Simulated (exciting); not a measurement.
# Sc: 6 runs along one coordinate

System: Sc (1 atom in the cell).
Method: Kohn-Sham DFT of a periodic cell, PBE, all-electron LAPW+lo, shipped species files, no spin polarisation (exciting sodium).

The 6 runs differ only in the geometry, by an even scaling of the cell at fixed fractional positions. The structure derives from a Materials Project entry.

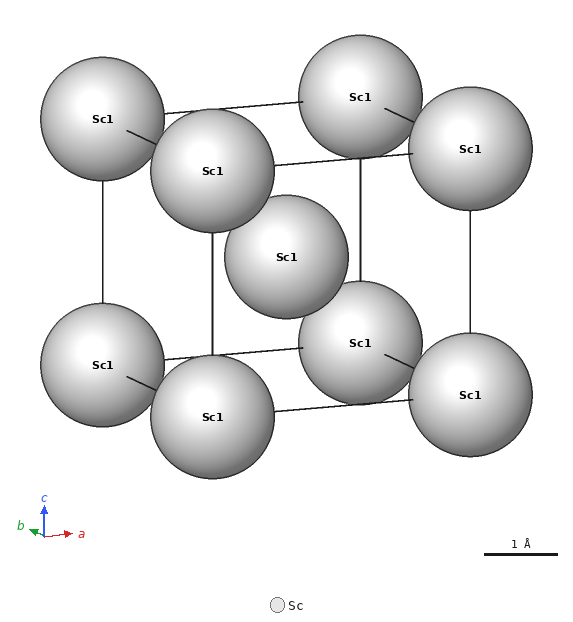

Figure 1. The structure of run 4 (spheres-only view of the cell 2 times as large as that of the calculation, set on its symmetry axes, seen slightly off an axis; atoms are numbered from 1 in the order of the input).

**Input of run 4**
```
<input>
  <title>Sc</title>
  <structure speciespath="./" tshift="false">
    <crystal scale="1">
      <basevect>-3.646987325298 3.646987325298 3.267295246614</basevect>
      <basevect>3.646987325298 -3.646987325298 3.267295246614</basevect>
      <basevect>3.646987325298 3.646987325298 -3.267295246614</basevect>
    </crystal>
    <species speciesfile="Sc.xml" rmt="2">
      <atom coord="0.000000000000 0.000000000000 0.000000000000"/>
    </species>
  </structure>
  <groundstate do="fromscratch" ngridk="10 10 10" rgkmax="9" gmaxvr="14" lmaxapw="10" lmaxmat="10" lmaxvr="8" xctype="GGA_PBE" stype="Fermi Dirac" swidth="0.00183747" nempty="12" ValenceRelativity="iora*" epsengy="1e-05" epspot="1e-05" maxscl="60" outputlevel="normal"/>
</input>
```

Command:
```bash
OMP_NUM_THREADS=1 exciting_smp
```

Lattice vectors (Å) and fractional positions of run 4:
```
  -1.929903    1.929903    1.728978
   1.929903   -1.929903    1.728978
   1.929903    1.929903   -1.728978
Sc  0.000000  0.000000  0.000000
```

Run 2 has the same physical settings and fractional positions; its lattice vectors (Å) are:
```
  -1.904338    1.904338    1.706075
   1.904338   -1.904338    1.706075
   1.904338    1.904338   -1.706075
```

**Results, with one run withheld**

| run | volume per atom (Å³) | free energy per atom, from the lowest run given (meV) |
| --- | --- | --- |
| 1 | 23.738 | 7.99 |
| 2 | 24.748 | ? |
| 3 | 25.253 | 0.00 |
| 4 | 25.758 | 3.91 |
| 5 | 26.264 | 10.75 |
| 6 | 26.769 | 20.13 |

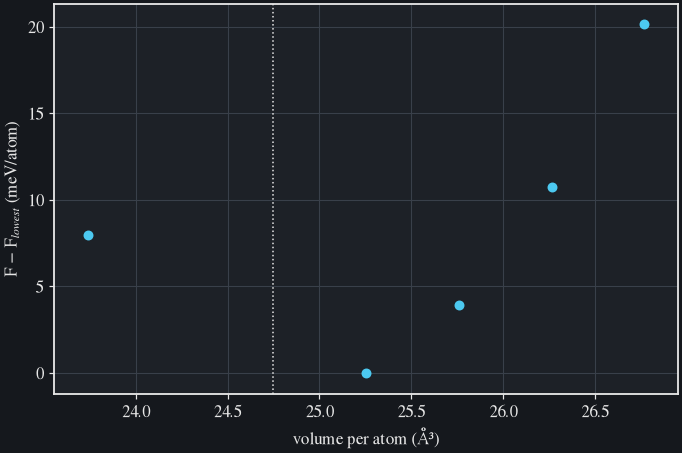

Figure 2. Free energy per atom of the runs given; the dotted line marks run 2.

What should run 2 give?

A cubic polynomial in V^(−2/3) (the Birch–Murnaghan form), fitted to the 5 runs given, misses them by at most 0.02 meV per atom. With x = V^(−2/3) − 0.11537 Å⁻², it reads F = 1.6943 − 2646.3 x + 6.6892e+05 x² − 1.9109e+06 x³ (meV per atom). At run 2 it gives −0.84 meV per atom, and the run itself gives −0.77. The fit has its minimum at 24.871 Å³ per atom, where V d²F/dV² gives 51.9 GPa. Cell shape and fractional positions are held, so this is the stiffness under even scaling; the relaxed bulk modulus wasn't computed.

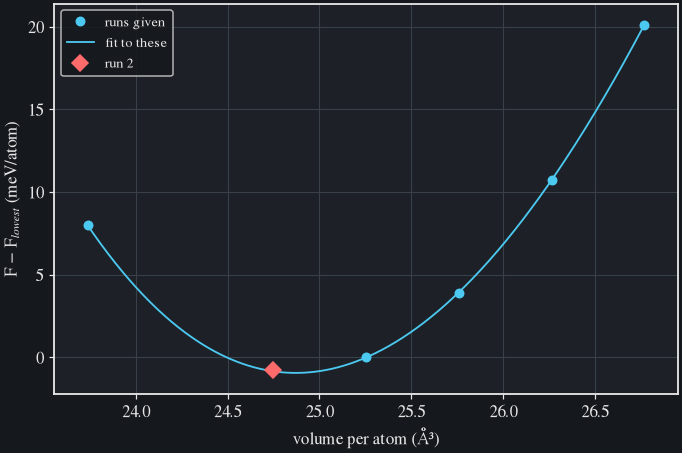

Figure 3. The fit and the withheld run.

**Some lines of the output (run 2)**
```
[...]
 Total energy                               :      -764.22482777
 Fermi energy                               :         0.24937333
 DOS at Fermi energy (states/Ha/cell)       :        70.41011429
 Absolute change in total energy   (target) :  0.462103E-04  ( 0.100000E-04)
 Total energy                               :      -764.22482884
 Fermi energy                               :         0.24937338
 DOS at Fermi energy (states/Ha/cell)       :        70.41001823
 Absolute change in total energy   (target) :  0.107282E-05  ( 0.100000E-04)
 Total energy                               :      -764.22483047
 Fermi energy                               :         0.24937339
 DOS at Fermi energy (states/Ha/cell)       :        70.41006104
 Absolute change in total energy   (target) :  0.162892E-05  ( 0.100000E-04)
 Total energy                               :      -764.22482839
 DOS at Fermi energy (states/Ha/cell)       :        70.41004165
```

Wall times: PBE equation of state (5 runs), 68 to 89 s each; PBE single point, 79 s. They ran on one thread of Arm Neoverse V1. Each time covers all that its run computed. The hosts were shared, so the times are rough.
